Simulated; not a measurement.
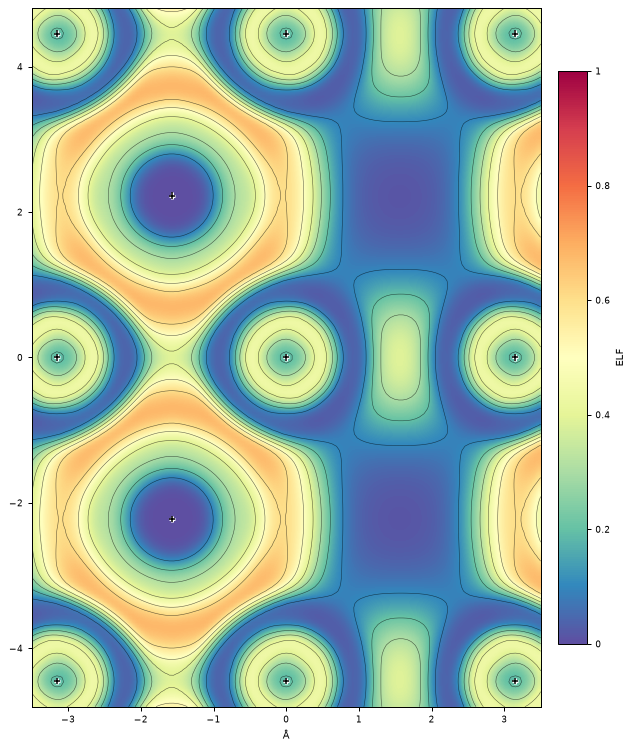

The electron localisation function on a plane through atoms (crosses mark nuclei in the plane).

All numbers below come from an electronic-structure code, DFT, r2SCAN, PAW with the program's default frozen-core files, scalar-relativistic; relaxation of cell and atoms.

Candidates:
A. Mg2Sn, a = 6.30 Å, b = 6.30 Å, c = 6.30 Å, α = 90.00°, β = 90.00°, γ = 90.00°. Space group Fm-3m; computed pressure about 15 GPa in this cell.
B. CdTe, a = 4.60 Å, b = 4.60 Å, c = 7.54 Å, α = 90.00°, β = 90.00°, γ = 120.00°. Space group P6₃mc; a cell that goes back to a database of computed crystals (as listed there, or changed since), not necessarily the ambient phase.

Which system is this?

Candidate A: Mg2Sn on the (110) plane of the conventional cell, which holds Mg and Sn. Mg–Sn (2.73 Å): the ELF peaks at about 0.65 in the valence shell of Sn, 1.4 Å from its nucleus, and is about 0.65 at the midpoint.

Run times: of two timed runs behind this (r2SCAN relaxation; inputs of 3 to 4 atoms), the shorter needed 71 s of wall time and the longer 77 s, on one thread of Arm Neoverse V2. The hosts were shared, and the program was a development build.
